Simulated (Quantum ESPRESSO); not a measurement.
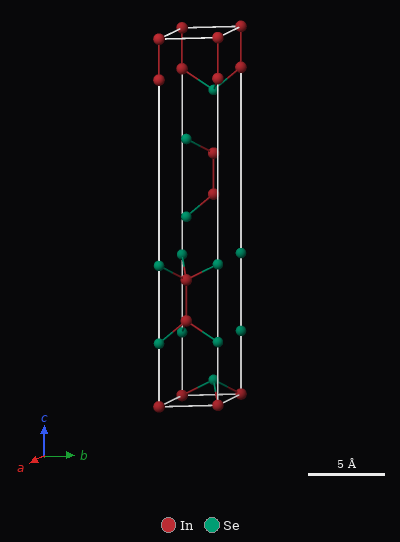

Fig. 1: The structure (ball-and-stick view of the cell 3 times as large as that of the calculation, set on its symmetry axes, seen slightly off an axis).

**Run report: InSe, single-point calculation**

System: InSe (R3m, 4 atoms in the cell).
Method: Kohn-Sham DFT of a periodic cell, PBEsol, PseudoDojo 0.4.1 SR PBEsol standard, no spin polarisation (Quantum ESPRESSO 7.5).

The structure derives from an entry of the Crystallography Open Database. The volume is scaled by 0.96.

## What the program printed
```
This program is part of the open-source Quantum ESPRESSO suite
     for quantum simulation of materials; please cite
         "P. Giannozzi et al., J. Phys.:Condens. Matter 21 395502 (2009);
         "P. Giannozzi et al., J. Phys.:Condens. Matter 29 465901 (2017);
         "P. Giannozzi et al., J. Chem. Phys. 152 154105 (2020);
          URL
     in publications or presentations arising from this work. More details at

     Message from routine setup:
     using ibrav=0 with symmetry is DISCOURAGED, use correct ibrav instead

     G-vector sticks info
     --------------------
     sticks:   dense  smooth     PW     G-vecs:    dense   smooth      PW
     Sum        3239    3239    929                81471    81471   12783

     Using Slab Decomposition

     bravais-lattice index     =            0
     lattice parameter (alat)  =      16.3121  a.u.
     unit-cell volume          =     757.6365 (a.u.)^3
     number of atoms/cell      =            4
     number of atomic types    =            2
     number of electrons       =        58.00
     number of Kohn-Sham states=           39
     kinetic-energy cutoff     =      86.0000  Ry
     charge density cutoff     =     344.0000  Ry
     scf convergence threshold =      8.0E-10
     mixing beta               =       0.5000
     number of iterations used =            8  plain     mixing
     Exchange-correlation= PBESOL
                           (   1   4  10   8   0   0   0)

     celldm(1)=  16.312101  celldm(2)=   0.000000  celldm(3)=   0.000000
     celldm(4)=   0.000000  celldm(5)=   0.000000  celldm(6)=   0.000000

     crystal axes: (cart. coord. in units of alat)
               a(1) = (   0.228565   0.131962   0.964544 )
               a(2) = (  -0.228565   0.131962   0.964544 )
               a(3) = (   0.000000  -0.263924   0.964544 )

     reciprocal axes: (cart. coord. in units 2 pi/alat)
               b(1) = (  2.187563  1.262990  0.345587 )
               b(2) = ( -2.187563  1.262990  0.345587 )
               b(3) = (  0.000000 -2.525981  0.345587 )

     PseudoPot. # 1 for In read from file:
     In.upf
     Pseudo is Norm-conserving + core correction, Zval = 13.0
     Generated using ONCVPSP code by D. R. Hamann
     Using radial grid of 1940 points,  6 beta functions with:
                l(1) =   0
                l(2) =   0
                l(3) =   1
                l(4) =   1
                l(5) =   2
                l(6) =   2

     PseudoPot. # 2 for Se read from file:
     Se.upf
     Pseudo is Norm-conserving + core correction, Zval = 16.0
     Generated using ONCVPSP code by D. R. Hamann
     Using radial grid of 1198 points,  6 beta functions with:
                l(1) =   0
                l(2) =   0
                l(3) =   1
                l(4) =   1
                l(5) =   2
                l(6) =   2

     atomic species   valence    mass     pseudopotential
     In               13.00   114.81800     In( 1.00)
     Se               16.00    78.97100     Se( 1.00)

      6 Sym. Ops. (no inversion) found

   Cartesian axes

     site n.     atom                  positions (alat units)
         1        In     tau(   1) = (  -0.0000000  -0.0000000   2.5712801  )
         2        In     tau(   2) = (   0.0000000   0.0000000   0.0000000  )
         3        Se     tau(   3) = (   0.0000000  -0.0000000   0.4974151  )
         4        Se     tau(   4) = (  -0.0000000   0.0000000   1.1097073  )

     number of k points=    13  Fermi-Dirac smearing, width (Ry)=  0.0037
                       cart. coord. in units 2pi/alat
        k(    1) = (   0.0000000   0.0000000   0.0000000), wk =   0.0312500
        k(    2) = (   0.0000000  -0.6314951   0.0863967), wk =   0.1875000
        k(    3) = (  -0.0000000   1.2629903  -0.1727933), wk =   0.0937500
        k(    4) = (  -0.5468908  -0.3157476   0.1727933), wk =   0.1875000
        k(    5) = (  -0.5468908   1.5787378  -0.0863967), wk =   0.3750000
        k(    6) = (  -0.5468908   0.9472427   0.0000000), wk =   0.1875000
        k(    7) = (   1.0937817   0.6314951  -0.3455866), wk =   0.0937500
        k(    8) = (   0.0000000   0.0000000   0.2591900), wk =   0.0625000
        k(    9) = (  -0.0000000   1.8944854   0.0000000), wk =   0.1875000
        k(   10) = (  -0.0000000   1.2629903   0.0863967), wk =   0.1875000
        k(   11) = (   1.6406725   0.9472427  -0.2591900), wk =   0.1875000
        k(   12) = (   1.6406725   0.3157476  -0.1727933), wk =   0.1875000
        k(   13) = (  -0.0000000   0.0000000  -0.5183799), wk =   0.0312500

     Dense  grid:    81471 G-vectors     FFT dimensions: ( 100, 100, 100)

     Initial potential from superposition of free atoms

     starting charge      57.9929, renormalised to      58.0000
     Starting wfcs are   36 randomized atomic wfcs +    3 random wfcs

     Self-consistent Calculation

     iteration #  1     ecut=    86.00 Ry     beta= 0.50
     Davidson diagonalization with overlap
     ethr =  1.00E-02,  avg # of iterations =  5.4

     Threshold (ethr) on eigenvalues was too large:
     Diagonalizing with lowered threshold

     Davidson diagonalization with overlap
     ethr =  2.15E-04,  avg # of iterations =  3.8

     total energy              =    -749.72679735 Ry
     estimated scf accuracy    <       0.12159951 Ry

     iteration #  2     ecut=    86.00 Ry     beta= 0.50
     Davidson diagonalization with overlap
     ethr =  2.10E-04,  avg # of iterations =  3.9

     total energy              =    -749.73645463 Ry
     estimated scf accuracy    <       0.09412857 Ry

     iteration #  3     ecut=    86.00 Ry     beta= 0.50
     Davidson diagonalization with overlap
     ethr =  1.62E-04,  avg # of iterations =  2.1

     total energy              =    -749.75675553 Ry
     estimated scf accuracy    <       0.01531548 Ry

     iteration #  4     ecut=    86.00 Ry     beta= 0.50
     Davidson diagonalization with overlap
     ethr =  2.64E-05,  avg # of iterations =  1.6

     total energy              =    -749.75870061 Ry
     estimated scf accuracy    <       0.00061098 Ry

     iteration #  5     ecut=    86.00 Ry     beta= 0.50
     Davidson diagonalization with overlap
     ethr =  1.05E-06,  avg # of iterations =  6.4

     total energy              =    -749.75875945 Ry
     estimated scf accuracy    <       0.00004874 Ry

     iteration #  6     ecut=    86.00 Ry     beta= 0.50
     Davidson diagonalization with overlap
     ethr =  8.40E-08,  avg # of iterations =  2.2

     total energy              =    -749.75877180 Ry
     estimated scf accuracy    <       0.00000993 Ry

     iteration #  7     ecut=    86.00 Ry     beta= 0.50
     Davidson diagonalization with overlap
     ethr =  1.71E-08,  avg # of iterations =  2.5

     total energy              =    -749.75877421 Ry
     estimated scf accuracy    <       0.00000043 Ry

     iteration #  8     ecut=    86.00 Ry     beta= 0.50
     Davidson diagonalization with overlap
     ethr =  7.39E-10,  avg # of iterations =  4.8

     total energy              =    -749.75877439 Ry
     estimated scf accuracy    <       0.00000002 Ry

     iteration #  9     ecut=    86.00 Ry     beta= 0.50
     Davidson diagonalization with overlap
     ethr =  2.59E-11,  avg # of iterations =  2.4

     total energy              =    -749.75877439 Ry
     estimated scf accuracy    <          7.5E-09 Ry

     iteration # 10     ecut=    86.00 Ry     beta= 0.50
     Davidson diagonalization with overlap
     ethr =  1.30E-11,  avg # of iterations =  2.0

     total energy              =    -749.75877439 Ry
     estimated scf accuracy    <          1.6E-09 Ry

     iteration # 11     ecut=    86.00 Ry     beta= 0.50
     Davidson diagonalization with overlap
     ethr =  2.70E-12,  avg # of iterations =  2.0

     End of self-consistent calculation

          k = 0.0000 0.0000 0.0000 ( 10097 PWs)   bands (ev):

   -39.5381 -39.5381 -39.5334 -39.5334 -39.4967 -39.4967 -39.4947 -39.4947
   -39.4820 -39.4809  -6.8197  -6.6155  -6.6155  -6.5232  -6.5232  -6.5015
    -6.5015  -6.3685  -6.3303  -6.3303  -5.7355  -5.2746   1.5511   4.5989
     6.4437   6.7494   6.7494   6.8480   6.8480   9.8257  10.1615  12.4903
    12.4903  13.2743  13.5782  13.5782  15.6677  16.6790  17.2689

          k = 0.0000-0.6315 0.0864 ( 10193 PWs)   bands (ev):

   -39.5380 -39.5379 -39.5334 -39.5332 -39.4967 -39.4967 -39.4948 -39.4947
   -39.4819 -39.4808  -6.8974  -6.7645  -6.7415  -6.6104  -6.5196  -6.4806
    -6.4646  -6.3840  -6.3333  -6.2225  -5.0608  -4.7120   1.9053   3.4551
     4.3934   5.9473   6.1105   6.2562   7.0120  10.0382  10.3465  12.0499
    12.3577  12.8987  14.5019  14.5634  14.8364  15.9709  16.5546

          k =-0.0000 1.2630-0.1728 ( 10204 PWs)   bands (ev):

   -39.5380 -39.5377 -39.5333 -39.5330 -39.4968 -39.4967 -39.4948 -39.4947
   -39.4818 -39.4808  -7.0159  -6.9049  -6.7375  -6.6128  -6.5368  -6.4414
    -6.4190  -6.4004  -6.3321  -6.1675  -4.2937  -4.1020   1.3979   2.1684
     4.4312   5.5712   5.6353   5.7389   6.3206   9.1809  10.0713  11.6535
    12.0069  12.9429  14.4085  14.5266  15.0773  15.5625  17.9318

          k =-0.5469-0.3157 0.1728 ( 10192 PWs)   bands (ev):

   -39.5380 -39.5379 -39.5334 -39.5332 -39.4967 -39.4967 -39.4948 -39.4947
   -39.4819 -39.4808  -6.8942  -6.7698  -6.7396  -6.6107  -6.5195  -6.4805
    -6.4646  -6.3848  -6.3331  -6.2225  -5.0430  -4.7317   1.9552   3.3784
     4.4397   5.7798   6.0143   6.3651   7.2475   9.9152  10.2855  12.1345
    12.4421  12.7856  14.4790  14.6489  14.8252  15.5903  16.7422

          k =-0.5469 1.5787-0.0864 ( 10219 PWs)   bands (ev):

   -39.5379 -39.5378 -39.5333 -39.5331 -39.4967 -39.4967 -39.4948 -39.4948
   -39.4818 -39.4808  -6.9935  -6.8987  -6.7372  -6.6308  -6.5132  -6.4563
    -6.4477  -6.3827  -6.3453  -6.1728  -4.2825  -4.1305   1.6986   2.4767
     4.3652   4.6191   4.8069   5.9041   6.5944  10.1437  10.4864  11.4310
    12.6308  13.2776  14.1239  14.6627  15.0571  16.0896  17.0693

          k =-0.5469 0.9472 0.0000 ( 10207 PWs)   bands (ev):

   -39.5379 -39.5378 -39.5333 -39.5331 -39.4967 -39.4967 -39.4948 -39.4948
   -39.4818 -39.4808  -6.9980  -6.8935  -6.7379  -6.6307  -6.5131  -6.4564
    -6.4478  -6.3822  -6.3455  -6.1727  -4.3125  -4.0994   1.7463   2.4291
     4.3908   4.5111   4.6463   6.1383   6.7763  10.1199  10.5809  10.9813
    12.3946  13.3826  14.2320  14.7239  15.3116  16.1912  16.8669

          k = 1.0938 0.6315-0.3456 ( 10212 PWs)   bands (ev):

   -39.5380 -39.5377 -39.5333 -39.5330 -39.4968 -39.4967 -39.4948 -39.4947
   -39.4818 -39.4808  -7.0060  -6.9160  -6.7364  -6.6134  -6.5367  -6.4410
    -6.4190  -6.4017  -6.3317  -6.1679  -4.2027  -4.1944   1.4686   2.0439
     4.6880   5.2847   5.4591   5.9441   6.4864   9.2200  10.0238  11.2772
    11.5855  12.4853  15.1251  15.4408  15.8944  16.4390  17.3806

          k = 0.0000 0.0000 0.2592 ( 10087 PWs)   bands (ev):

   -39.5381 -39.5381 -39.5334 -39.5334 -39.4967 -39.4967 -39.4947 -39.4947
   -39.4820 -39.4809  -6.8193  -6.6156  -6.6156  -6.5231  -6.5231  -6.5015
    -6.5015  -6.3776  -6.3302  -6.3302  -5.6704  -5.3410   1.7240   4.0485
     6.7037   6.7037   6.8974   6.8974   7.1378   9.3506  10.1963  12.4422
    12.4422  13.5094  13.6494  13.6494  15.9029  16.6821  17.0120

          k =-0.0000 1.8945 0.0000 ( 10216 PWs)   bands (ev):

   -39.5380 -39.5379 -39.5334 -39.5332 -39.4967 -39.4967 -39.4948 -39.4947
   -39.4819 -39.4808  -6.8886  -6.7785  -6.7374  -6.6105  -6.5195  -6.4805
    -6.4646  -6.3857  -6.3333  -6.2223  -4.9887  -4.7908   1.9563   3.5751
     4.5249   5.2255   6.0597   6.3129   7.3332  10.1432  10.5905  11.9869
    12.3104  12.8001  14.6259  14.7232  15.0576  15.7789  16.5248

          k =-0.0000 1.2630 0.0864 ( 10226 PWs)   bands (ev):

   -39.5380 -39.5377 -39.5333 -39.5330 -39.4968 -39.4967 -39.4948 -39.4947
   -39.4818 -39.4808  -7.0112  -6.9102  -6.7369  -6.6131  -6.5368  -6.4412
    -6.4190  -6.4011  -6.3319  -6.1677  -4.2660  -4.1304   1.4297   2.1105
     4.5125   5.5195   5.5398   5.8691   6.3059   9.4982   9.7214  11.4188
    11.9036  12.6803  14.6349  14.9909  15.3840  16.3415  17.4412

          k = 1.6407 0.9472-0.2592 ( 10227 PWs)   bands (ev):

   -39.5380 -39.5379 -39.5334 -39.5332 -39.4967 -39.4967 -39.4948 -39.4947
   -39.4819 -39.4808  -6.8848  -6.7835  -6.7365  -6.6108  -6.5195  -6.4804
    -6.4646  -6.3864  -6.3331  -6.2223  -4.9513  -4.8302   2.0079   3.4858
     4.6451   5.0668   5.9887   6.3967   7.4906  10.0788  10.4447  12.1428
    12.3456  12.6988  14.5653  14.7943  15.1335  15.5951  16.4125

          k = 1.6407 0.3157-0.1728 ( 10214 PWs)   bands (ev):

   -39.5379 -39.5378 -39.5333 -39.5331 -39.4967 -39.4967 -39.4948 -39.4948
   -39.4818 -39.4808  -6.9886  -6.9044  -6.7366  -6.6310  -6.5132  -6.4562
    -6.4477  -6.3833  -6.3452  -6.1730  -4.2214  -4.1928   1.6569   2.5180
     4.3127   4.7764   5.2675   5.3133   6.4698   9.9341  10.7774  11.9140
    12.7102  13.2288  13.5450  14.8019  15.1681  16.2027  16.9598

          k =-0.0000 0.0000-0.5184 ( 10126 PWs)   bands (ev):

   -39.5381 -39.5381 -39.5334 -39.5334 -39.4967 -39.4967 -39.4947 -39.4947
   -39.4820 -39.4809  -6.8189  -6.6158  -6.6158  -6.5230  -6.5230  -6.5016
    -6.5016  -6.3861  -6.3302  -6.3302  -5.5494  -5.4638   1.9538   3.5685
     6.6745   6.6745   6.9303   6.9303   8.0952   8.5333  10.1965  12.3987
    12.3987  13.7159  13.7159  13.7587  16.1155  16.8819  16.9023

     the Fermi energy is     8.3142 ev

!    total energy              =    -749.75877439 Ry
     estimated scf accuracy    <          2.5E-11 Ry
     smearing contrib. (-TS)   =      -0.00001529 Ry
     internal energy E=F+TS    =    -749.75875911 Ry

     The total energy is F=E-TS. E is the sum of the following terms:
     one-electron contribution =    -399.38327643 Ry
     hartree contribution      =     224.57941815 Ry
     xc contribution           =    -175.29167578 Ry
     ewald contribution        =    -399.66322505 Ry

     convergence has been achieved in  11 iterations

     Forces acting on atoms (cartesian axes, Ry/au):

     atom    1 type  1   force =    -0.00000000   -0.00000000    0.01810945
     atom    2 type  1   force =     0.00000000   -0.00000000   -0.01751859
     atom    3 type  2   force =    -0.00000000   -0.00000000   -0.01712169
     atom    4 type  2   force =    -0.00000000   -0.00000000    0.01653083

     Total force =     0.034659     Total SCF correction =     0.000016

     Computing stress (Cartesian axis) and pressure

          total   stress  (Ry/bohr**3)                   (kbar)     P=       28.54
   0.00023704  -0.00000000  -0.00000000           34.87       -0.00       -0.00
  -0.00000000   0.00023704  -0.00000000           -0.00       34.87       -0.00
  -0.00000000  -0.00000000   0.00010790           -0.00       -0.00       15.87

=------------------------------------------------------------------------------=
   JOB DONE.
=------------------------------------------------------------------------------=
```

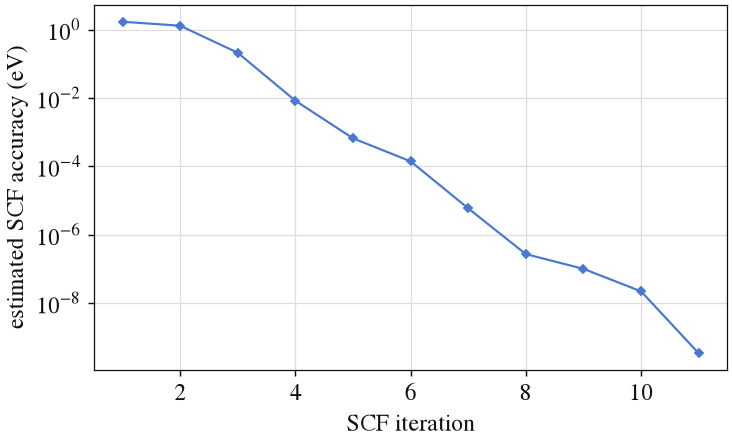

Fig. 2: Convergence of the self-consistent field: estimated SCF accuracy against the iteration. The field takes 11 iterations in all.

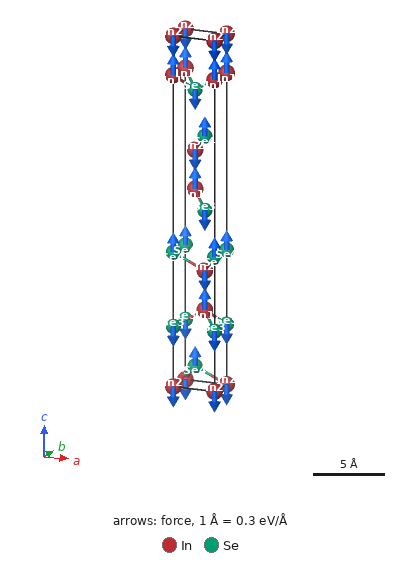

Fig. 3: Forces on the atoms as blue arrows (ball-and-stick view of the cell 3 times as large as that of the calculation, set on its symmetry axes, seen slightly off an axis; atoms are numbered from 1 in the order of the input). The largest act on In1 (0.47 eV/Å); In2 (0.45 eV/Å); Se3 (0.44 eV/Å); Se4 (0.43 eV/Å). The geometry is not a stationary point of this energy.

The run was set up as follows.

## Input file
```
&CONTROL
  calculation = 'scf'
  prefix = 'pwscf'
  outdir = './tmp'
  pseudo_dir = './pseudo'
  tprnfor = .true.
  tstress = .true.
  disk_io = 'nowf'
/
&SYSTEM
  ibrav = 0
  nat = 4
  ntyp = 2
  ecutwfc = 86
  nbnd = 39
  occupations = 'smearing'
  smearing = 'fd'
  degauss = 0.00367493
/
&ELECTRONS
  conv_thr = 8d-10
  electron_maxstep = 120
  mixing_beta = 0.5
/
ATOMIC_SPECIES
In   114.8180 In.upf
Se    78.9710 Se.upf
CELL_PARAMETERS angstrom
   1.9729696595    1.1390945640    8.3259319629
  -1.9729696595    1.1390945640    8.3259319629
   0.0000000000   -2.2781891280    8.3259319629
ATOMIC_POSITIONS crystal
In     0.8886000000    0.8886000000    0.8886000000
In     0.0000000000    0.0000000000    0.0000000000
Se     0.1719000000    0.1719000000    0.1719000000
Se     0.3835000000    0.3835000000    0.3835000000
K_POINTS automatic
4 4 4 0 0 0
```

Launch command:
```bash
OMP_NUM_THREADS=1 pw.x -in pw.in > pw.out
```

## Summary

```json
{"quantity": "outcome", "value": "converged"}
{"quantity": "space group (tolerance 0.01 Å)", "value": "R3m (160)"}
{"quantity": "electrons treated", "value": "58"}
{"quantity": "free energy", "value": "−10200.9878 eV"}
{"quantity": "Fermi energy", "value": "8.314 eV"}
{"quantity": "gap on the k-point mesh", "value": "0.44 eV"}
{"quantity": "pressure", "value": "2.85 GPa"}
{"quantity": "largest force (length of the vector)", "value": "0.466 eV/Å"}
{"quantity": "hardware", "value": "1 thread of Intel Xeon (Granite Rapids), 16 GiB of memory available, shared host"}
{"quantity": "wall time", "value": "2.9 min"}
{"quantity": "peak memory", "value": "0.35 GiB"}
```

## Remarks

Points of doubt noted for this run: coarse mesh.
